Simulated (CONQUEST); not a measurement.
## Electronic-structure run, with input and output: CdSe

- system: CdSe (4 atoms in the cell)
- method: Kohn-Sham DFT of a periodic cell, LDA, PseudoDojo NC LDA, no spin polarisation (CONQUEST 1.3)

The structure derives from a Materials Project entry.

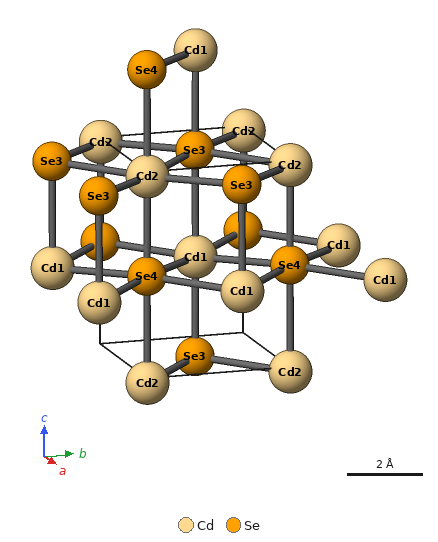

The structure as given in the input (ball-and-stick view of the cell of the calculation, seen slightly off an axis; bonded neighbours outside the cell are drawn too; atoms are numbered from 1 in the order of the input). Near neighbours in the crystal (not all of them lie inside the picture): Cd has 6 Se at 2.77 to 2.98 Å; Se has 6 Cd at 2.77 to 2.98 Å.

### Summary

```csv
quantity,value
outcome,converged
space group (tolerance 0.01 Å),Cm (8)
electrons treated,72
Fermi energy of the self-consistent step,−4.857 eV
gap on the band path,0.00 eV
hardware,"1 thread of Intel Xeon @ 2.90GHz (Ice Lake), 16 GiB of memory available, shared host"
wall time,5.1 s
peak memory,0.23 GiB
```

### Notes

Settings noted for this run: SC.MaxPulay set to 3. The settings depart from the standard set-up of this series, which can bear on the numbers. Points of doubt noted for this run: small atomic basis.

### The input
```
IO.Title CdSe
IO.Coordinates coords.dat
IO.FractionalAtomicCoords T
IO.Iprint 2
IO.Iprint_init 1
General.NumberOfSpecies 2
General.PseudopotentialType hamann
AtomMove.TypeOfRun static
AtomMove.FullStress T
Grid.GridCutoff 100
DM.SolutionMethod diagon
Diag.MPMesh F
Diag.kT 0.00367493
minE.SCTolerance 1e-6
SC.MaxIters 100
SC.MaxPulay 3
minE.SelfConsistent F
General.LoadRho T
Diag.KspaceLines T
Diag.NumKptLines 9
Diag.NumKpts 10
IO.writeDOS T
%block ChemicalSpeciesLabel
1 112.410 Cd
2 78.960 Se
%endblock
%block Diag.KpointLines
0.000000 0.000000 0.000000
0.000000 0.500000 0.000000
0.000000 0.500000 0.000000
0.500000 0.500000 0.000000
0.500000 0.500000 0.000000
0.000000 0.000000 0.000000
0.000000 0.000000 0.000000
0.000000 0.000000 0.500000
0.000000 0.000000 0.500000
0.000000 0.500000 0.500000
0.000000 0.500000 0.500000
0.500000 0.500000 0.500000
0.500000 0.500000 0.500000
0.000000 0.000000 0.500000
0.000000 0.500000 0.000000
0.000000 0.500000 0.500000
0.500000 0.500000 0.000000
0.500000 0.500000 0.500000
%endblock
```

Command:
```bash
Conquest (self-consistent run, then this one in the same folder)
```

### Log
```
Simulation cell dimensions:     7.6806 a0 x     7.6806 a0 x    10.8620 a0

      Atomic coordinates (a0)
         Atom         X         Y         Z  Species
            1    3.7080    3.9260    5.1538        1
            2    7.5483    0.0857   10.5848        1
            3    3.7387    3.8822   10.7785        2
            4    7.5790    0.0419    5.3475        2
    Using
        This calculation includes non-local pseudopotentials,
         with a maximum core radius of      6.76493762

    Job title: CdSe
    Job to be run: static calculation

    Ground state search:
      Support functions represented with PAO basis
      1:1 PAO to SF mapping
      Non-spin-polarised electrons
      Solving for the K matrix using diagonalisation
      Using Fermi-Dirac smearing

    Integration grid size:     36 x   36 x   60

    Integration grid spacing:  0.213 a0 x 0.213 a0 x 0.181 a0

    Number of species:  2
    --------------------------------------------------------
    |   #  mass (au)  Charge (e)  SF Rad (a0)  NSF  Label  |
    --------------------------------------------------------
    |   1    112.410      20.000        7.041   13  Cd     |
    |   2     78.960      16.000        6.614   14  Se     |
    --------------------------------------------------------

    LibXC version:  6. 2. 2
    Using the LDA functional Slater exchange
    Using the LDA functional Perdew & Wang

           radial cut-off to be used is taken to be max PAO cut-off radius for this species:    6.764938

           greatest ang. mom. for making density from PAOs:  2

           radial cut-off to be used is taken to be max PAO cut-off radius for this species:    6.366323

           greatest ang. mom. for making density from PAOs:  2
    Minimum blocs/proc is     1215. Maximum blocs/proc is     1215
    set_atom_dens: In set_atomic_density, electrons :      72.000000000000
 matrix_size & matrix_size_padH =           54          54

    Screened ion int: energy:    -475.402197865608 Ha

          Harris-Foulkes Energy            :      -592.935250595065895 Ha
          GroundState Energy (E-(1/2)TS)   :      -592.937175463300605 Ha
          Free Energy (E-TS)               :      -592.939100331535315 Ha
          DFT Total Energy                 :      -593.145189829182982 Ha
          Total number of electrons        :        72.000040484038024
      | Number of electrons      =        72.000040
      |* band energy as 2Tr[K.H] =       -99.311430373147928 Ha
      |  screened ion-ion energy =      -475.402197865608116 Ha
      |  Ha correction           =         1.692676323933631 Ha
      |  XC correction           =       -19.914298680243441 Ha
      | GS Energy as E-(1/2)TS   =      -592.937175463300605 Ha
      | Free Energy as E-TS      =      -592.939100331535315 Ha
      |* Harris-Foulkes energy   =      -592.935250595065895 Ha
      |* DFT total energy        =      -593.145189829182982 Ha
      |  estimated accuracy      =         0.209939234117087 Ha
    get_E_and_F: Change in energy during last step of electronic optimisation:  0.00000E+00

    BIBLIOGRAPHY: Please consider citing the following references in the conquest.bib file

    CONQUEST:         Bowler2002pt, Miyazaki2004, Nakata2020
    Basis:            Bowler2019
    DM:               Bowler:2006xr
    Pseudopotentials: Hamann2013, Bowler2019
    XC references from LibXC:
      P. A. M. Dirac.,  Math. Proc. Cambridge Philos. Soc. 26, 376 (1930)
```

### File coords.dat
```
    7.6805846837     0.0000000000     0.0000000000
    0.0000000000     7.6805846837     0.0000000000
    0.0000000000     0.0000000000    10.8619870274
4
  0.4827745000   0.5111565000   0.4744795000 1 T T T
  0.9827745000   0.0111565000   0.9744795000 1 T T T
  0.4867710000   0.5054540000   0.9923130000 2 T T T
  0.9867710000   0.0054540000   0.4923130000 2 T T T
```
